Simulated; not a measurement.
**CdSe: density, localisation and related maps**

```cif
data_structure
_symmetry_space_group_name_H-M 'P 1'
_symmetry_Int_Tables_number 1
_cell_length_a 6.0993
_cell_length_b 6.0993
_cell_length_c 6.0993
_cell_angle_alpha 90.000
_cell_angle_beta 90.000
_cell_angle_gamma 90.000
_cell_volume 226.91
loop_
_atom_site_label
_atom_site_type_symbol
_atom_site_fract_x
_atom_site_fract_y
_atom_site_fract_z
_atom_site_occupancy
Cd1 Cd 0.50000 0.50000 0.00000 1
Cd2 Cd 0.00000 0.50000 0.50000 1
Cd3 Cd 0.00000 0.00000 0.00000 1
Cd4 Cd 0.50000 0.00000 0.50000 1
Se1 Se 0.25000 0.75000 0.25000 1
Se2 Se 0.75000 0.75000 0.75000 1
Se3 Se 0.75000 0.25000 0.25000 1
Se4 Se 0.25000 0.25000 0.75000 1
```

Space group F-43m; a cell that goes back to a database of computed crystals (as listed there, or changed since), not necessarily the ambient phase.

These are results of Kohn-Sham DFT of a periodic cell, r2SCAN-EpsX, built-in PAW, not measurements.

In a PAW calculation such maps are meaningful between the atoms, not at the nuclei.

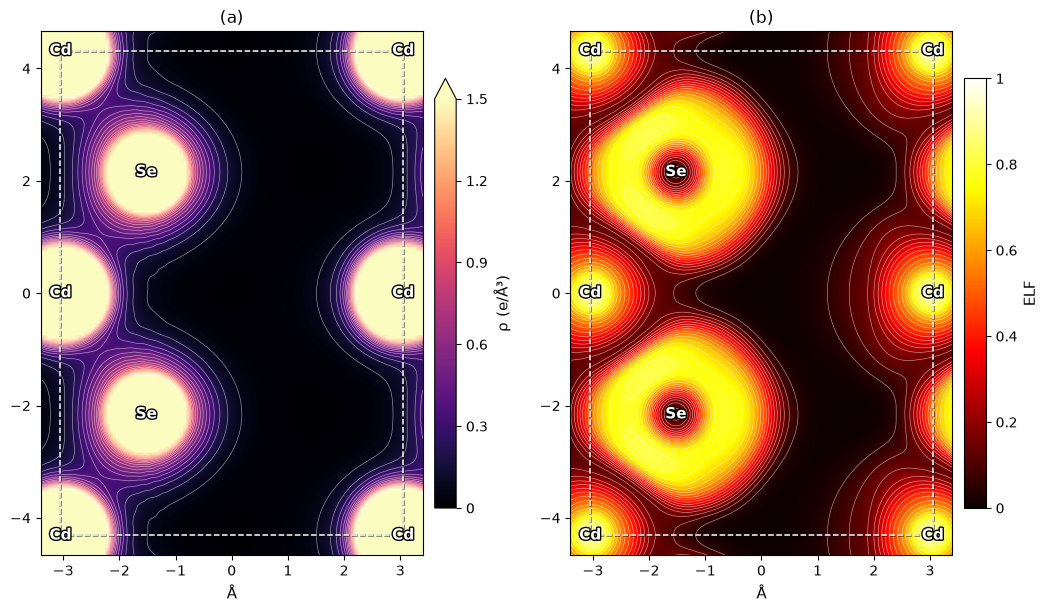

Figure 1. (a) valence charge density (pseudo); (b) electron localisation function on the (011) plane of the conventional cell.

Q: Describe what can be read from this map.

A: The section cuts through Cd and Se sites. Cd–Se (2.64 Å): ρ at the midpoint is about 0.38 e/Å³; the ELF is about 0.40 at the midpoint. Between the atoms the lowest density in this plane is 0.009 e/Å³. The features right at Cd lie inside the PAW spheres, where the map follows smoothed inner orbitals and isn't to be read closely.

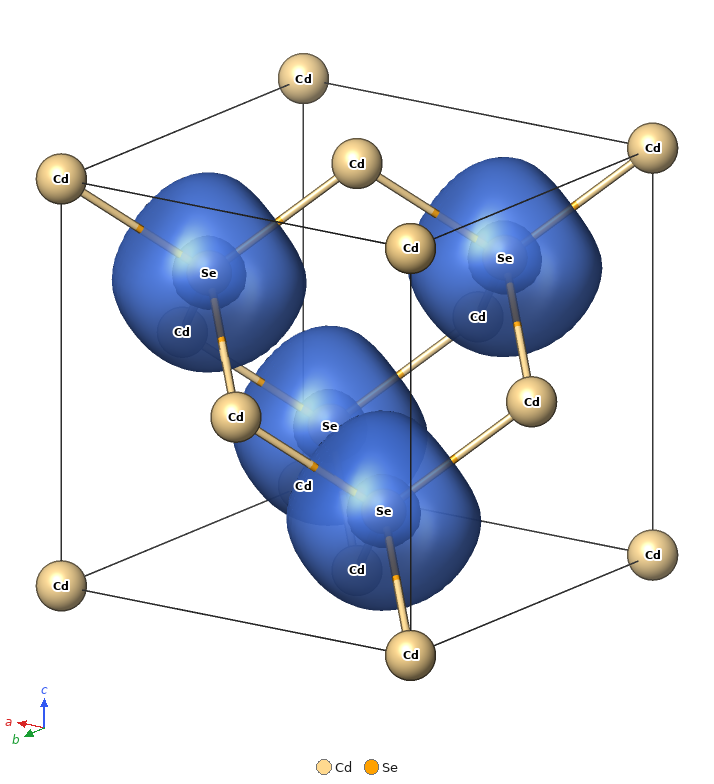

Figure 2. Isosurface of the ELF at 0.6 (blue), seen at an oblique angle. Only the valence region is drawn (cores and ρ < 0.01 e/Å³ removed). Sticks mark near contacts.

Q: Where are the electrons localised?

A: At this value the surface marks out four regions wrapped around Se (the valence shell of each), counted in one cell of 8 atoms. Regions shared between cells count once.

Q: Metal or insulator at this level of theory?

A: It is gapped, with a Kohn–Sham gap of 1.9 eV at the computed k-points (the band edges may lie off the mesh, which would make the gap smaller).

Run time: the r2SCAN-EpsX single point behind this (2 atoms in its input) took 27 s (wall time) on 2 threads of Intel Xeon 6975P-C (Granite Rapids), with a peak memory of 1.2 GiB. The command was `dft run input.yaml --threads 2 --pin off --max-ram 5632MiB --backend cpu --events-out ev --progress --plain --runs-dir out`. The host was shared, and the program was a development build.
